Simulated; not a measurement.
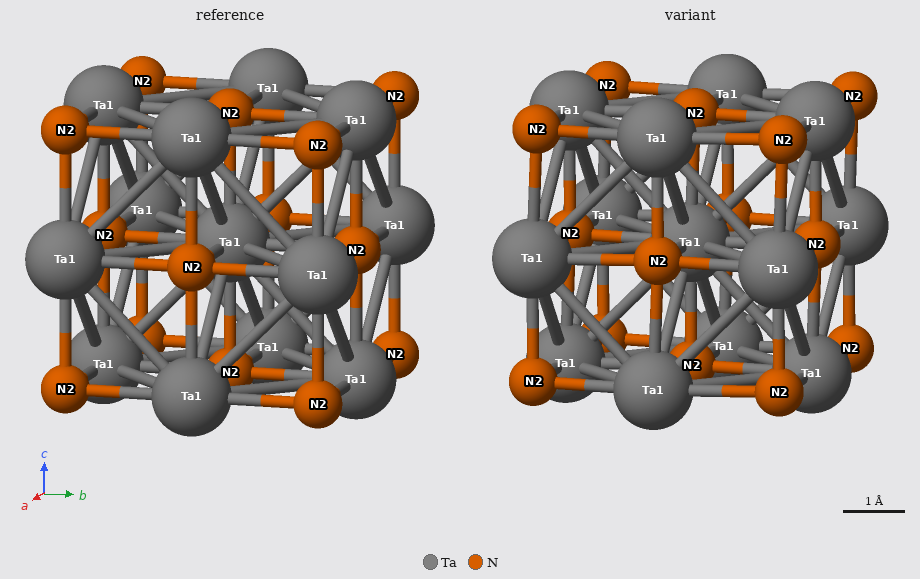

Left: a symmetric starting cell of TaN. Right: the same structure after one change, at the same scale. The picture is a ball-and-stick view of the conventional cell (4 times the calculation's cell), seen slightly off an axis. Lengths and directions refer to the drawn axes.

These are results of DFT PBEsol, scalar-relativistic, plane waves, PAW, not measurements. Settings: plane-wave cutoff 420 eV; k-point mesh 15 × 15 × 15; occupations gaussian; smearing width 0.1 eV; no spin polarisation.

> Which change leads from the left to the right?

The cell is strained by +2.0 % along [1 1 1] and −4.0 % across it (volume −6.0 %) and atoms are displaced by 0.06 Å relative to the cell: N2 0.06 Å along [1 1 1], Ta1 0.06 Å along [−1 −1 −1]. No relaxation follows. The starting cell wasn't computed here and needn't be at equilibrium, so the pressure needn't be due to the change alone.

> What does the change do?

The pressure is 34.9 GPa (not all of it need come from the change, since the unchanged cell can be under pressure at this level too). The principal stresses (compression positive) are 25.5 GPa along [1 1 1] and 39.6 GPa across it. The largest forces, 1.7 eV/Å, act on Ta1 and N2; on N2 it points along [−1 −1 −1]. The forces point straight back along the displacements (cosine −1.00). Some distances before and after: Ta–Ta 3.082 → 2.958 to 3.082 Å, N–Ta 2.179 → 2.065 to 2.212 Å. The space group (tolerance 0.01 Å) goes from Fm-3m (No. 225) to R3m (No. 160).

Cost: the PBEsol single point behind this (2 atoms in its input) took 12 s on one thread (processor not recorded). The command was `dft run input.yaml --threads 1 --pin off --max-ram 1331MiB --backend cpu --events-out ev --progress --plain --runs-dir out`. The program was a development build.
